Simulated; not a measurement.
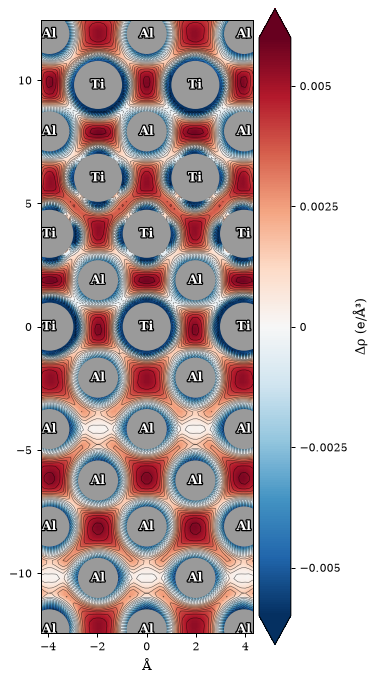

TiAl2: difference of two self-consistent densities at the same geometry, ρ(r2SCAN) − ρ(PBE), on the (010) plane of the conventional cell. Grey discs cover the cores, where the PAW densities can't be compared. Cores are masked to 1.0 Å (Ti) and 0.8 Å (Al).

Space group I4_1/amd. The cell comes from a database of computed structures, not from a measurement.

Both runs: unnamed code, scalar-relativistic, plane waves and PAW, same cutoff, k-points and PAW files (made with PBE).

**How does the change of level move the electrons?**

Against PBE, and outside the masked cores, the largest gain, 0.006 e/Å³, lies 1.9 Å from a titanium nucleus and 2.0 Å from an aluminium one, and the largest loss lies at the edge of the masked core of Ti.
Bader charges are Ti +0.76 and Al −0.38 e with PBE and Ti +0.87 and Al −0.44 e with r2SCAN. Among metals such charges hang on how the charge between the atoms is shared out.
At this volume the pressure is 2 GPa with PBE and 0 GPa with r2SCAN.

Of two timed runs behind this (inputs of 12 atoms), the shorter took 95 s of wall time and the longer 1.9 min, on 2 threads of Intel Xeon Platinum 8375C (Ice Lake). The hosts were shared with other jobs. The program was a development build.
